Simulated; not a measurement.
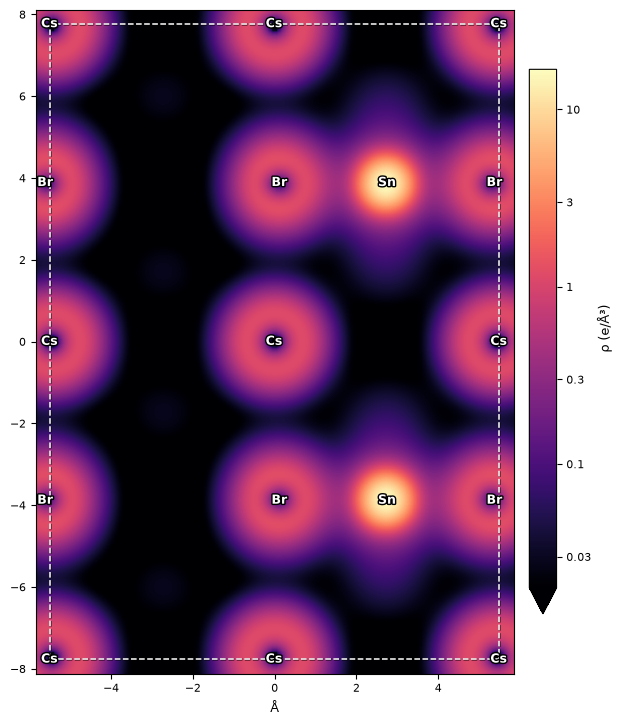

*Cs2SnBr6. Valence charge density (pseudo) on the (011) plane of the conventional cell.*

Space group Fm-3m; a structure from a database of computed crystals, not necessarily the ambient phase.

All numbers below come from an electronic-structure code, DFT PBE, plane waves, PAW.

### Read the bonding off the picture.

Atoms in the plane: Cs, Sn and Br.
Sn–Br (2.63 Å): ρ at the midpoint is about 0.43 e/Å³.
Cs–Br (3.89 Å): the density is about 0.04 e/Å³ at the midpoint.
Between the atoms the lowest density in this plane is 0.003 e/Å³.

### Does the calculation make it a metal, or give it a gap?

It is gapped, with a Kohn–Sham gap of 1.5 eV on the k-point mesh, an upper bound to the gap of this method.

Cost: the run behind this (9 atoms in its input) took 7.4 s of wall time on one thread of Arm Neoverse V1. The host was shared with other jobs. The program was a development build.
